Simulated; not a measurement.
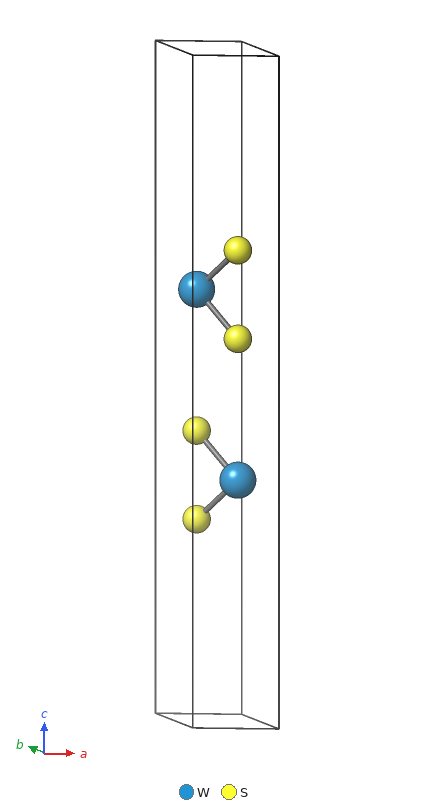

The image is a ball-and-stick drawing of a crystal, viewed from the side at a slight tilt. The wireframe shows the simulation cell.

WS2, a = 2.99 Å, b = 3.13 Å, c = 23.69 Å, α = 90.00°, β = 90.00°, γ = 118.49°.

Method used: DFT r2SCAN, scalar-relativistic, plane waves, PAW. It ran with plane waves to 500 eV, k-grid 12×12×2, Gaussian smearing of 0.05 eV, no spin polarisation.

Question: Does it come out as a metal, or with a gap?

Answer: A semiconductor at this level, with a gap of 1.92 eV on the k-mesh (the true edges may lie between mesh points, so the gap can be somewhat smaller).

The cell started as a structure listed in the Materials Project. The cell was then strained or its atoms displaced on purpose. A calculation with the program used it as input.

At this level of theory the run's own cell isn't at rest (compressed, at 6 GPa and force components up to 0.8 eV/Å), so its distances can differ from those at equilibrium, the more so the softer the solid.

The r2SCAN single point behind this (6 atoms in its input) needed 59 s of wall time on one thread of Intel Xeon at 2.7 GHz, with a peak memory of 1.1 GiB. The host was shared with other jobs. The program was a development build.
